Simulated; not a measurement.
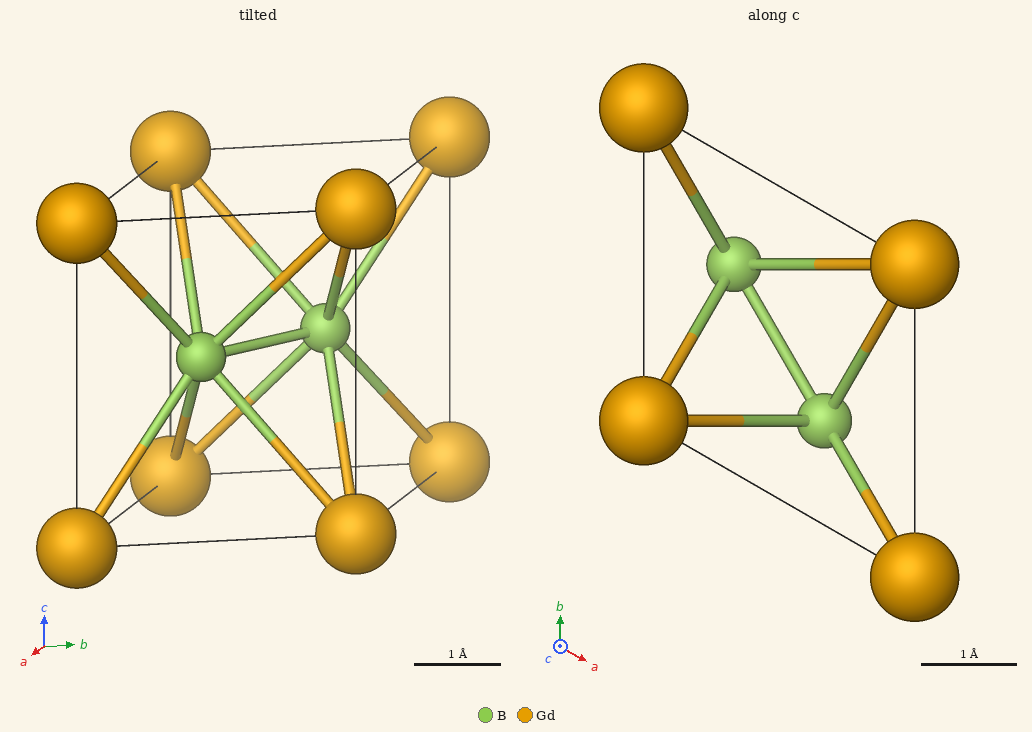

We look at a ball-and-stick model of the crystal slightly off an axis and along the c axis. The outline marks the conventional unit cell. Cell: a = 3.31 Å, b = 3.31 Å, c = 3.93 Å, α = 90.00°, β = 90.00°, γ = 120.00°.

About the cell: it is a structure as deposited in the Crystallography Open Database, scaled to 99.6 % of the listed volume, and it is unrelaxed. A calculation with the program used it as input.

Describe the arrangement of the atoms.

The stoichiometry is GdB$_{2}$. It belongs to space group P6/mmm (No. 191) and has a primitive hexagonal lattice. The structure is of the kind named AlB₂ type. Atoms per cell: 3 (1 Gd, 2 B). Numbers of contacts at bonding distance: Gd 12 and B 9.

Theory: DFT, PAW plane waves, PBE. Numerical settings: wavefunction cutoff 420 eV, k-points about 0.37 Å⁻¹ apart, Fermi-Dirac smearing of 0.1 eV, collinear spins.

Which atoms carry magnetic moments in this run, and how do they order?

The state reached is ferromagnetic. Sizes: Gd 7.0 μB; net moment 14.5 μB in the run's cell of 6 atoms.

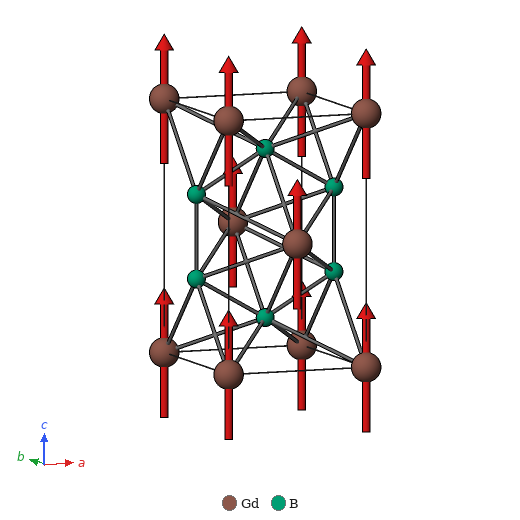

Site moments above 0.25 μB as arrows, small induced ones on non-metal atoms left out (red along the largest or up, blue against, purple across). The run's cell of 6 atoms is drawn in a reduced setting, so axes and origin can differ from the first picture.

What does the calculation say: metal or gapped?

No gap: in this calculation bands cross the Fermi level.

What does a Bader analysis give?

Gd +1.37 e; B -0.69 e.

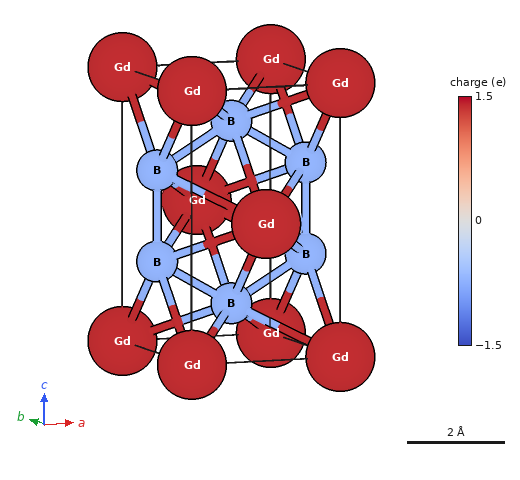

The atoms coloured by those charges. The run's cell of 6 atoms is drawn in a reduced setting, so axes and origin can differ from the first picture.

Is this the optimised geometry for these settings?

No. All forces vanish to within 0.01 eV/Å. The pressure is -0.8 GPa. The stress isn't hydrostatic: its largest component is 1.6 GPa in size.

The run behind this (6 atoms in its input) needed 81 s on one thread (processor not recorded). The program was a development build.
